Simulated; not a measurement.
**SnS (slab): density, localisation and related maps**

```
CELL_PARAMETERS angstrom
4.05837 0.00000 0.00000
0.00000 4.05837 0.00000
0.00000 0.00000 23.60911
ATOMIC_POSITIONS crystal
Sn 0.00000 0.00000 0.31308
S 0.50000 0.50000 0.32239
Sn 0.50000 0.50000 0.43167
S 0.00000 0.00000 0.42214
Sn 0.00000 0.00000 0.56830
S 0.50000 0.50000 0.57788
Sn 0.50000 0.50000 0.68693
S 0.00000 0.00000 0.67761
```

The calculation used DFT PBEsol, scalar-relativistic, plane waves, PAW.

Core electrons are frozen (PAW), and the valence fields are smoothed inside the atomic spheres.

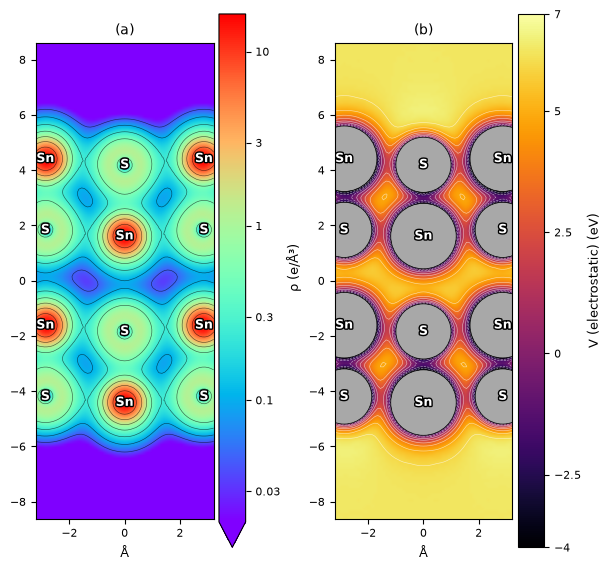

Figure 1. (a) valence charge density (pseudo); (b) electrostatic potential energy of an electron on the (110) plane of the calculation cell, a cut from vacuum to vacuum. Grey discs cover the atomic cores in the potential map.

### What do the fields say about this system?

- The plane passes through Sn and S nuclei.
- Sn–S (2.57 Å): the density is about 0.43 e/Å³ at the midpoint.
- Sn–S (2.88 Å): ρ is about 0.25 e/Å³ halfway.
- The density dies away to nearly zero in the vacuum.
- Outside the cores the potential energy rises away from the atoms and is highest in the vacuum; its zero is arbitrary.

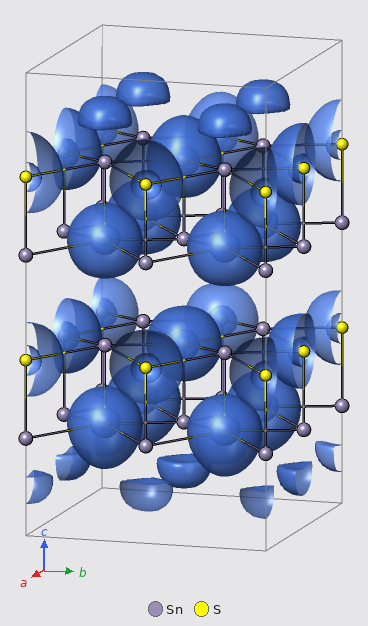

Figure 2. Isosurface of the electron localisation function at 0.65 (blue), seen slightly off an axis. Core shells and regions of very low density are left out. Sticks mark near contacts.

### Where are the electrons localised?

At this value the surface marks out two lobes on Sn, pointing away from the bonds (lone pairs) and four regions wrapped around S (the valence shell of each), counted in one cell of 8 atoms. Counts are for one cell; the picture repeats the cell along the surface. Profiles from the grid: Sn–S (2.57 Å): the ELF peaks at about 0.85 in the valence shell of S, 0.8 Å from its nucleus, and is about 0.50 at the midpoint. Sn–S (2.88 Å): the ELF peaks at about 0.85 in the valence shell of S, 0.8 Å from its nucleus, and drops to about 0.25 between the two atoms.

### Metal or insulator at this level of theory?

It is gapped, with a Kohn–Sham gap of 0.95 eV on the k-point mesh (the band edges may lie off the mesh, which would make the gap smaller).

Cost: the PBEsol relaxation behind this (8 atoms in its input) took 1.8 min (wall time) on one thread (processor not recorded). Command: `dft run input.yaml --threads 1 --pin off --max-ram 3072MiB --backend cpu --events-out ev --progress --plain --runs-dir out`. The program was a development build.
